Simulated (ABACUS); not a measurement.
# Run report: Al, single-point calculation at one volume of an equation of state (part 2 of 2)

Continued. System: Al (Fm-3m, 1 atom in the cell). Method: Kohn-Sham DFT of a periodic cell, TASK, SG15 ONCV 1.2 PBE, no spin polarisation (ABACUS 3.10.1); cutoff 938.79 eV, 7×7×7 k-mesh, fermi-dirac of 0.05 eV. The structure derives from an entry of the Crystallography Open Database. It belongs to a series of runs on one base structure; here: volume scaled by 0.98.

Geometry of the input (Å; fractional positions):
```
0.0000  2.0112  2.0112
2.0112  0.0000  2.0112
2.0112  2.0112  0.0000
Al 0.0000  0.0000  0.0000
```

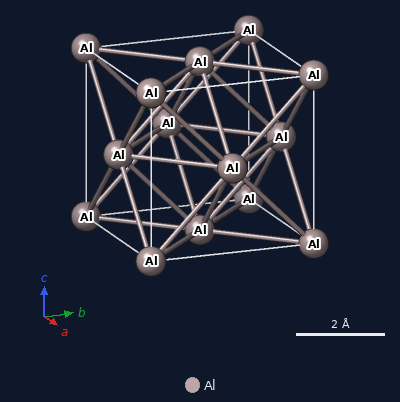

Fig. 1: The input geometry (ball-and-stick view of the cell 4 times as large as that of the calculation, set on its symmetry axes, seen slightly off an axis).

### Log, continued
```
----------------------------------------------------------
     Energy           Rydberg                 eV
----------------------------------------------------------
 E_KohnSham     -137.2457366754      -1867.3240449928
 E_Harris       -138.0883973787      -1878.7890320392
 E_Fermi        1.1748965642         15.9852878340
----------------------------------------------------------

 PW ALGORITHM --------------- ION=   1  ELEC=   3--------------------------------

 Density error is 0.00076368951614
                          Error Threshold = 0.000119122287704
----------------------------------------------------------
     Energy           Rydberg                 eV
----------------------------------------------------------
 E_KohnSham     -137.2236581059      -1867.0236506440
 E_Harris       -137.2330990441      -1867.1521011975
 E_Fermi        1.1420003224         15.5377115018
----------------------------------------------------------

 PW ALGORITHM --------------- ION=   1  ELEC=   4--------------------------------

 Density error is 0.000727394155436
                          Error Threshold = 6.94263196491e-06
----------------------------------------------------------
     Energy           Rydberg                 eV
----------------------------------------------------------
 E_KohnSham     -137.2202144747      -1866.9767976383
 E_Harris       -137.4776860333      -1870.4798779085
 E_Fermi        1.1530901923         15.6885969232
----------------------------------------------------------

 PW ALGORITHM --------------- ION=   1  ELEC=   5--------------------------------

 Density error is 0.00013071613507
                          Error Threshold = 6.61267414033e-06
----------------------------------------------------------
     Energy           Rydberg                 eV
----------------------------------------------------------
 E_KohnSham     -137.2157687466      -1866.9163104037
 E_Harris       -137.1171974843      -1865.5751795771
 E_Fermi        1.1493856955         15.6381946580
----------------------------------------------------------

 PW ALGORITHM --------------- ION=   1  ELEC=   6--------------------------------

 Density error is 6.99487016514e-06
                          Error Threshold = 1.18832850063e-06
----------------------------------------------------------
     Energy           Rydberg                 eV
----------------------------------------------------------
 E_KohnSham     -137.2157350780      -1866.9158523189
 E_Harris       -137.2387685365      -1867.2292385993
 E_Fermi        1.1517635570         15.6705471235
----------------------------------------------------------

 PW ALGORITHM --------------- ION=   1  ELEC=   7--------------------------------

 Density error is 4.62063768922e-08
                          Error Threshold = 6.3589728774e-08
----------------------------------------------------------
     Energy           Rydberg                 eV
----------------------------------------------------------
 E_KohnSham     -137.2155800893      -1866.9137435897
 E_Harris       -137.2150129393      -1866.9060271182
 E_Fermi        1.1517132713         15.6698629524
----------------------------------------------------------

 PW ALGORITHM --------------- ION=   1  ELEC=   8--------------------------------

 Density error is 1.20164775577e-07
                          Error Threshold = 4.20057971747e-10
----------------------------------------------------------
     Energy           Rydberg                 eV
----------------------------------------------------------
 E_KohnSham     -137.2154925645      -1866.9125527545
 E_Harris       -137.2187883144      -1866.9573937321
 E_Fermi        1.1517979303         15.6710147967
----------------------------------------------------------

 PW ALGORITHM --------------- ION=   1  ELEC=   9--------------------------------

 Density error is 2.40377292435e-09
                          Error Threshold = 4.20057971747e-10
----------------------------------------------------------
     Energy           Rydberg                 eV
----------------------------------------------------------
 E_KohnSham     -137.2155103330      -1866.9127945065
 E_KS(sigma->0) -137.2154252416      -1866.9116367784
 E_Harris       -137.2150711707      -1866.9068193967
 E_band         -36.7858398881       -500.4970281938
 E_one_elec     -82.8067856931       -1126.6441184914
 E_Hartree      32.9609509471        448.4567443785
 E_xc           -14.3860838375       -195.7327120952
 E_Ewald        -72.9834215666       -992.9903928421
 E_entropy(-TS) -0.0001701828        -0.0023154563
 E_descf        0.0000000000         0.0000000000
 E_exx          0.0000000000         0.0000000000
 E_Fermi        1.1517819873         15.6707978808
----------------------------------------------------------

 charge density convergence is achieved
 final etot is -1866.9127945 eV
 EFERMI = 15.670797881 eV

 STATE ENERGY(eV) AND OCCUPATIONS    NSPIN == 1
 1/5 kpoint (Cartesian) = 0.0000 0.0000 0.0000 (1067 pws)
       1       -98.3340     0.00583090
       2       -55.5243     0.00583090
       3       -55.5243     0.00583090
       4       -55.5243     0.00583090
       5       0.941516     0.00583090
       6        31.2995        0.00000
       7        31.2995        0.00000
       8        31.2995        0.00000
       9        35.0648        0.00000
      10        37.1996        0.00000

 2/5 kpoint (Cartesian) = 0.035515 0.035515 0.035515 (1052 pws)
       1       -98.3330      0.0466472
       2       -55.5322      0.0466472
       3       -55.5254      0.0466472
       4       -55.5254      0.0466472
       5        1.68425      0.0466472
       6        25.4684    3.69488e-87
       7        30.7730        0.00000
       8        30.7730        0.00000
       9        35.1789        0.00000
      10        37.7727        0.00000

 3/5 kpoint (Cartesian) = 0.071030 0.071030 0.071030 (1071 pws)
       1       -98.3307      0.0466472
       2       -55.5501      0.0466472
       3       -55.5281      0.0466472
       4       -55.5281      0.0466472
       5        3.88509      0.0466472
       6        18.4980    1.29510e-26
       7        30.0909        0.00000
       8        30.0909        0.00000
       9        33.9793        0.00000
      10        35.2259        0.00000

 4/5 kpoint (Cartesian) = 0.10655 0.10655 0.10655 (1062 pws)
       1       -98.3288      0.0466472
       2       -55.5643      0.0466472
       3       -55.5301      0.0466472
       4       -55.5301      0.0466472
       5        7.46069      0.0466472
       6        12.4553      0.0466472
       7        29.8438        0.00000
       8        29.8438        0.00000
       9        33.4668        0.00000
      10        33.4668        0.00000

 5/5 kpoint (Cartesian) = 0.0000 0.0000 0.071030 (1054 pws)
       1       -98.3327      0.0349854
       2       -55.5320      0.0349854
       3       -55.5273      0.0349854
       4       -55.5273      0.0349854
       5        1.93070      0.0349854
       6        27.0835        0.00000
       7        28.6641        0.00000
       8        28.6641        0.00000
       9        32.4797        0.00000
      10        36.1011        0.00000

------------------------------------------------------------------------------------------
 TOTAL-FORCE (eV/Angstrom)
------------------------------------------------------------------------------------------
                       Al1         0.0000000000         0.0000000000         0.0000000000
------------------------------------------------------------------------------------------

----------------------------------------------------------------
 TOTAL-STRESS (KBAR)
----------------------------------------------------------------
        17.5608413501        -0.0000000000        -0.0000000000
         0.0000000000        17.5608413501         0.0000000000
         0.0000000000        -0.0000000000        17.5608413501
----------------------------------------------------------------
 TOTAL-PRESSURE: 17.560841 KBAR

 --------------------------------------------
 !FINAL_ETOT_IS -1866.9127945065381482 eV
 --------------------------------------------
```

### Standard output
```
ABACUS v3.10.1

               Atomic-orbital Based Ab-initio Computation at UStc

 dft_functional readin is: MGGA_X_TASK+LDA_C_PW
 dft_functional in pseudopot file is: PBE
 Please make sure this is what you need

%%%%%%%%%%%%%%%%%%%%%%%%%%%%%%%%%%%%%%%%%%%%%%%%%%%%%%%%%%%%%%%%%%%%%%%%%%%%%%%%%%%%%%%%%%%%%%%%%%%%%%%%%
 Warning: the number of valence electrons in pseudopotential > 3 for Al: [Ne] 3s2 3p1
 Pseudopotentials with additional electrons can yield (more) accurate outcomes, but may be less efficient.
 If you're confident that your chosen pseudopotential is appropriate, you can safely ignore this warning.
%%%%%%%%%%%%%%%%%%%%%%%%%%%%%%%%%%%%%%%%%%%%%%%%%%%%%%%%%%%%%%%%%%%%%%%%%%%%%%%%%%%%%%%%%%%%%%%%%%%%%%%%%

 UNIFORM GRID DIM        : 30 * 30 * 30
 UNIFORM GRID DIM(BIG)   : 30 * 30 * 30
func,idMGGA_X_TASK 707
func,idLDA_C_PW 12
 ---------------------------------------------------------
 Self-consistent calculations for electrons
 ---------------------------------------------------------
 SPIN    KPOINTS         PROCESSORS  THREADS
 1       20              4           4
 ---------------------------------------------------------
 Use plane wave basis
 ---------------------------------------------------------
 ELEMENT NATOM       XC
 Al      1
 ---------------------------------------------------------
 Initial plane wave basis and FFT box
 ---------------------------------------------------------
 -------------------------------------------
 SELF-CONSISTENT :
 -------------------------------------------
 START CHARGE      : atomic
 ITER       ETOT/eV          EDIFF/eV         DRHO         DKIN
 DA1     -1.86444595e+03   0.00000000e+00   2.0074e-02   8.0786e-01
 DA2     -1.86732404e+03  -2.87809902e+00   1.3103e-02   2.4397e-01
 DA3     -1.86702365e+03   3.00394349e-01   7.6369e-04   6.6832e-02
 DA4     -1.86697680e+03   4.68530057e-02   7.2739e-04   6.8566e-02
 DA5     -1.86691631e+03   6.04872345e-02   1.3072e-04   7.7284e-03
 DA6     -1.86691585e+03   4.58084835e-04   6.9949e-06   1.7814e-03
 DA7     -1.86691374e+03   2.10872924e-03   4.6206e-08   1.3081e-03
 DA8     -1.86691255e+03   1.19083519e-03   1.2016e-07   2.1468e-04
 DA9     -1.86691279e+03  -2.41752061e-04   2.4038e-09   1.9791e-04
----------------------------------------------------------------
 TOTAL-STRESS (KBAR)
----------------------------------------------------------------
        17.5608413501        -0.0000000000        -0.0000000000
         0.0000000000        17.5608413501         0.0000000000
         0.0000000000        -0.0000000000        17.5608413501
----------------------------------------------------------------
 TOTAL-PRESSURE: 17.560841 KBAR
```

Hardware used: 4 MPI ranks of Intel Xeon Platinum 8488C (Sapphire Rapids). The host was shared with other jobs.
